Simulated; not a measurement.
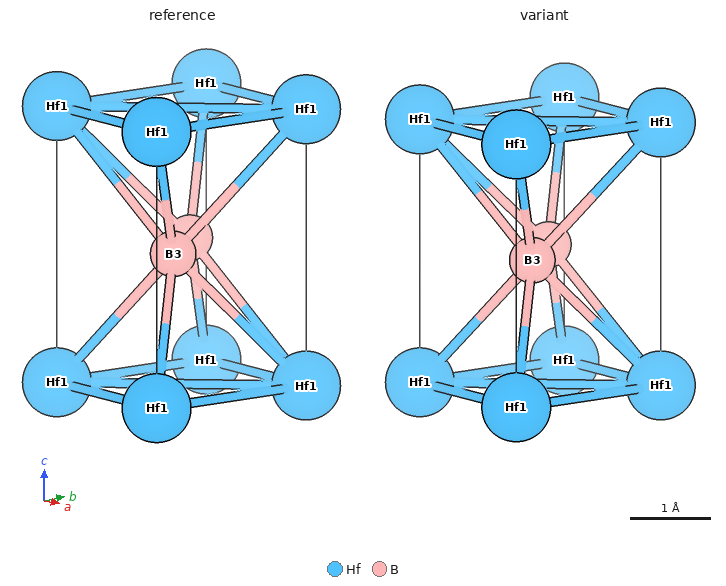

Left: a symmetric starting cell of HfB2. Right: the same structure after one change, at the same scale. Style: ball-and-stick. Shown: the cell of the calculation, slightly off an axis.

All numbers below come from an electronic-structure code, DFT PBE, scalar-relativistic, plane waves, PAW. Settings: plane-wave cutoff 420 eV; k-point mesh 15 × 15 × 12; occupations gaussian; smearing width 0.1 eV; no spin polarisation.

> What distinguishes the right structure from the left one?

The cell is strained by −4.8 % along c and −3.3 % across it (volume −11.1 %), the atoms keeping their fractional coordinates. No relaxation follows. The starting cell wasn't computed here and needn't be at equilibrium, so the pressure needn't be due to the change alone.

> And its effect?

The pressure is 38.5 GPa (not all of it need come from the change, since the unchanged cell can be under pressure at this level too). The principal stresses (compression positive) are 40.5 GPa along c and 37.5 GPa across it. All forces vanish by symmetry. Among the bonded contacts that change: Hf–Hf 3.140 → 3.035 Å, B–Hf 2.513 → 2.411 Å, B–B 1.813 → 1.752 Å. The space group stays P6/mmm (No. 191).

Timing: the PBE single point behind this (3 atoms in its input) took 6 s (wall time) on one thread (processor not recorded). The program was a development build.
